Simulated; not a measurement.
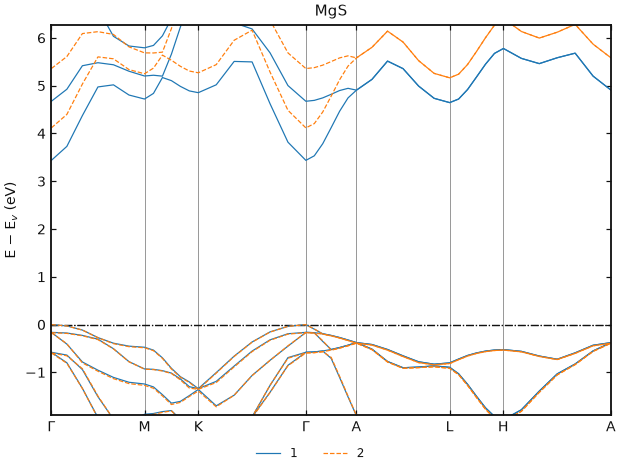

Band structures of wurtzite MgS, space group P6_3mc (No. 186), 4 atoms in the cell (a = 4.035 Å, c = 6.432 Å (hexagonal axes)), by two methods on the same cell. Each is counted from its own valence-band top.

Which curve is which? The methods: PBE, r2SCAN.

Answer. 1 is PBE; 2 is r2SCAN. PBE gives a gap of 3.44 eV along the path and r2SCAN gives a gap of 4.12 eV along the path.

Settings. PBE: all-electron LAPW, no spin polarisation, no spin-orbit coupling, 8×8×4 k mesh, Fermi-Dirac smearing of 0.05 eV. r2SCAN: all-electron LAPW, no spin polarisation, no spin-orbit coupling, 8×8×4 k mesh, Fermi-Dirac smearing of 0.05 eV.

Bands are joined in order of energy. LDA, GGA and most meta-GGA functionals understate gaps. The usual form of MgS is rocksalt.

Wall times with 4 atoms in the input: PBE band structure, 12 s on 2 threads of Intel Xeon at 2.7 GHz; r2SCAN band structure, 16 s on 2 threads of Arm Neoverse V1. Each time covers all that its run computed. The hosts were shared with other jobs. The program was a development build.
